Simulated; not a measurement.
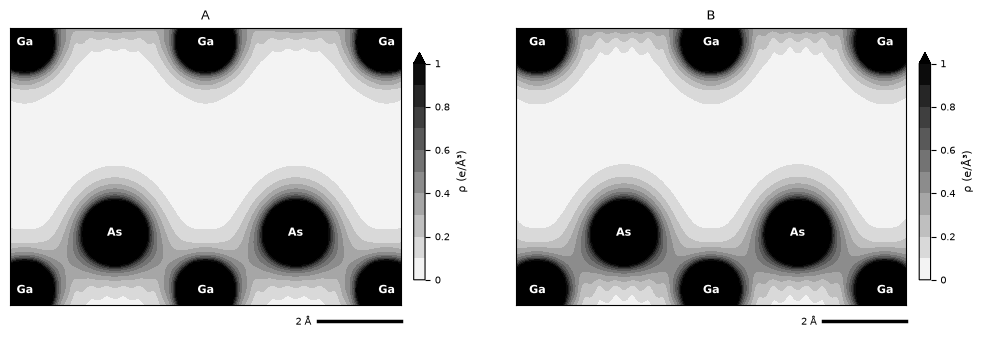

InGaAs$_{2}$. The valence charge density (pseudo) of two cells that differ in size and shape, on the (010) plane of each (indices in the axes of the calculation cell), at one length scale and on one colour scale: A has 28.2 Å³ an atom and B 26.1.

Space group P-4m2; a structure from a database of computed crystals, not necessarily the ambient phase.

Method: DFT PBEsol, scalar-relativistic, plane waves, PAW.

Core electrons are frozen (PAW), and the valence fields are smoothed inside the atomic spheres.

Question: What changes from the larger cell to the smaller?

Answer: From the larger cell to the smaller, Ga–As goes from 2.58 to 2.51 Å, and the density at its midpoint from 0.4 to 0.45 e/Å³; the pressure goes from −5 to −1.6 GPa.

Of two timed runs behind this (PBEsol single point; inputs of 4 atoms), the shorter needed 50 s of wall time and the longer 54 s, on one thread of Intel Xeon at 2.7 GHz. The hosts were shared with other jobs. The program was a development build.
